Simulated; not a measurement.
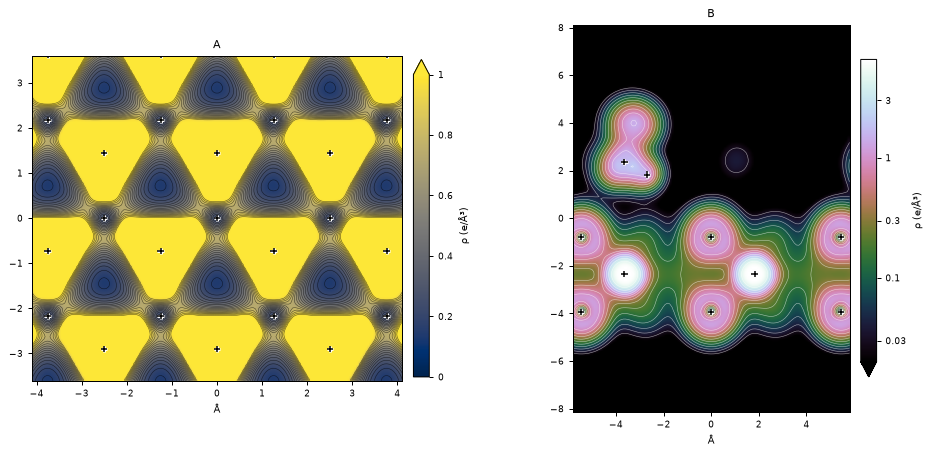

The valence charge density (pseudo) of 2 systems, each on a plane through atoms (crosses mark nuclei in the plane).

Computed with DFT PBE+D3(BJ), scalar-relativistic, plane waves, PAW.

System 1: BN, the (001) plane of the conventional cell. Space group R3m; a cell that goes back to a database of computed crystals (as listed there, or changed since), not necessarily the ambient phase.

```
CELL_PARAMETERS angstrom
2.50611 0.00000 0.00000
-1.25306 2.17036 0.00000
0.00000 0.00000 9.88465
ATOMIC_POSITIONS crystal
B 0.66667 0.33333 0.33303
B 0.33333 0.66667 0.66636
B 0.00000 0.00000 0.99970
N 0.00000 0.00000 0.33274
N 0.66667 0.33333 0.66607
N 0.33333 0.66667 0.99940
```

System 2: Mo$_{4}$H$_{2}$CS$_{8}$Cl$_{2}$ (slab), the (110) plane of the calculation cell, a cut from vacuum to vacuum. Computed without spin polarisation.

Question: Match each panel to its system.

Answer: Panel A is system 1, BN: the plane holds B and N. B–N (1.45 Å): ρ is about 1.8 e/Å³ halfway. Panel B is system 2, Mo$_{4}$H$_{2}$CS$_{8}$Cl$_{2}$: the plane holds S, Mo, C and H. C–H (1.09 Å): the density is about 2.1 e/Å³ at the midpoint.

Wall-clock times: PBE+D3(BJ) cell relaxation (2 atoms), 17 s on 2 threads; PBE+D3(BJ) relaxation (17 atoms), 3.5 min on 4 threads. They ran on Arm Neoverse V2. This isn't a like-for-like benchmark. The hosts were shared, so the times are rough. The program was a development build.
